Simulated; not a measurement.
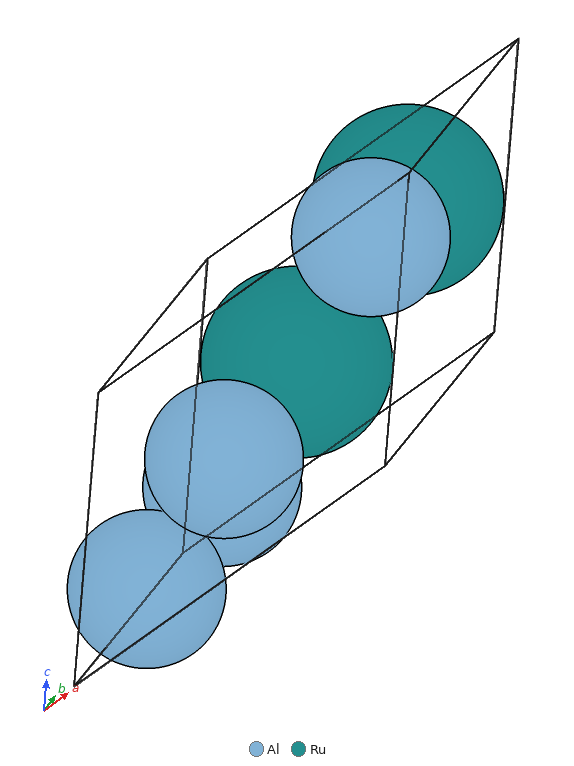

An orthographic space-filling view of the structure, from a general direction. One simulation cell is framed, with atoms on its boundary repeated.

Input deck:
```yaml
crystal:
  lattice:
    - [0.0, 3.92783332, 4.3193031585]
    - [2.315310556, 0.0, 4.3193031585]
    - [2.315310556, 3.92783332, 0.0]
  atoms:
    - { symbol: Al, position: [0.0789481736, 0.4210518264, 0.0789481736] }
    - { symbol: Al, position: [0.4210518264, 0.0789481736, 0.4210518264] }
    - { symbol: Al, position: [0.1710518264, 0.8289481736, 0.1710518264] }
    - { symbol: Al, position: [0.8289481736, 0.1710518264, 0.8289481736] }
    - { symbol: Ru, position: [0.75, 0.75, 0.75] }
    - { symbol: Ru, position: [0.5, 0.5, 0.5] }
basis:
  ecutwfc: 420
kpoints:
  mp_grid: { grid: [10, 10, 10] }
hamiltonian:
  xc: pbesol
scf:
  occupations: { method: gaussian, width: 0.03 }
output:
  forces: true
  stress: true
  eigenvalues: true
```
Run as:
```sh
dft run input.yaml --threads 2 --pin off --max-ram 5120MiB --backend cpu --events-out ev --progress --plain --runs-dir out
```

Method used: unnamed code, DFT PBEsol, scalar-relativistic, plane waves, PAW. It ran with E_cut = 420 eV, k-points on a 10×10×10 grid, Gaussian smearing of 0.03 eV, no spin polarisation.

Predict the gap.

A semiconductor at this level, with a gap of 0.10 eV on the k-mesh (the true edges may lie between mesh points, so the gap can be somewhat smaller).

Which way would the volume go on relaxing?

The computed pressure is 9.1 GPa (compressed: it would expand). The stress isn't hydrostatic: its largest component is 9.7 GPa in size.

Source of the structure: a structure listed in the Materials Project. The cell was then strained or its atoms displaced on purpose. A calculation with the program used it as input.

At this level of theory the run's own cell isn't at rest (compressed, at 9 GPa), so its distances can differ from those at equilibrium, the more so the softer the solid.

Cost: the PBEsol single point behind this (6 atoms in its input) took 4.8 s on 2 threads of Intel Xeon 6975P-C (Granite Rapids), with a peak memory of 0.6 GiB. The host was shared, so the time is rough. The program was a development build.
